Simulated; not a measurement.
System: FePt₃, space group Pm-3m (No. 221).

Starting cell:
```xyz
4
Lattice="3.8640 0.0000 0.0000 0.0000 3.8640 0.0000 0.0000 0.0000 3.8640" Properties=species:S:1:pos:R:3 pbc="T T T"
Fe    0.0000    0.0000    0.0000
Pt    0.0000    1.9320    1.9320
Pt    1.9320    0.0000    1.9320
Pt    1.9320    1.9320    0.0000
```

How it was computed, with an electronic-structure code: several magnetic starts of one crystal ranked at fixed atoms, signs over the magnetic atoms (u up, d down), a propagation vector with a half doubling the cell with reversed moments; plane-wave DFT of a periodic cell. Level: PBEsol.

- cell charge: 0 e
- exact exchange fraction: 0
- dispersion correction: none
- potentials: PAW default
- wave cutoff: 420 eV
- k mesh: 12x12x12
- occupation rule: Gaussian
- occupation width: 0.1 eV

The k mesh is that of the cell as given; doubled cells use half as many points along the doubled vectors; key: 1 = non-magnetic; 2 = ferromagnetic; 3 = parallel large; 4 = antiferromagnetic doubled q=(0 0 1/2); 5 = antiferromagnetic doubled q=(0 1/2 1/2); 6 = antiferromagnetic doubled q=(1/2 1/2 1/2); 7 = parallel small.

Describe the result: the energy above the lowest of each magnetic start.

Among these starts the lowest is no. 5; the next, no. 4, is 5 meV/atom higher.

```json
{"magnetic start": "no. 1", "energy above the lowest (meV/atom)": "275", "largest site moment (μB)": "0.000", "final order": "non-magnetic"}
{"magnetic start": "no. 2", "energy above the lowest (meV/atom)": "25", "largest site moment (μB)": "3.262", "final order": "ferromagnetic"}
{"magnetic start": "no. 3", "energy above the lowest (meV/atom)": "25", "largest site moment (μB)": "3.262", "final order": "ferromagnetic"}
{"magnetic start": "no. 4", "energy above the lowest (meV/atom)": "5", "largest site moment (μB)": "3.281", "final order": "antiferromagnetic"}
{"magnetic start": "no. 5", "energy above the lowest (meV/atom)": "0", "largest site moment (μB)": "3.256", "final order": "antiferromagnetic"}
{"magnetic start": "no. 6", "energy above the lowest (meV/atom)": "26", "largest site moment (μB)": "3.326", "final order": "antiferromagnetic"}
{"magnetic start": "no. 7", "energy above the lowest (meV/atom)": "25", "largest site moment (μB)": "3.262", "final order": "ferromagnetic"}
```

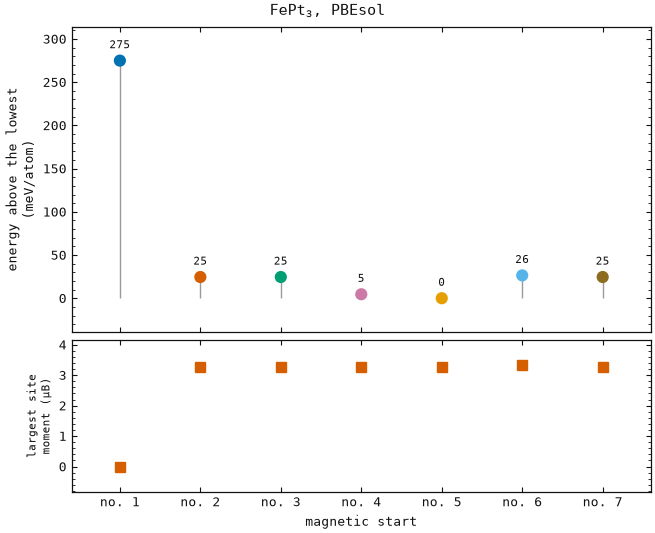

Cost: 7 timed runs behind this (PBEsol single point; inputs of 4 to 8 atoms) took 2.9 to 41 s of wall time each (median 18 s), on one thread of AMD EPYC 9R45 (Zen 5). Launch command: `dft run input.yaml --threads 1 --pin off --max-ram 2560MiB --backend cpu --events-out ev --progress --plain --runs-dir out`. The hosts were shared with other jobs. The program was a development build.
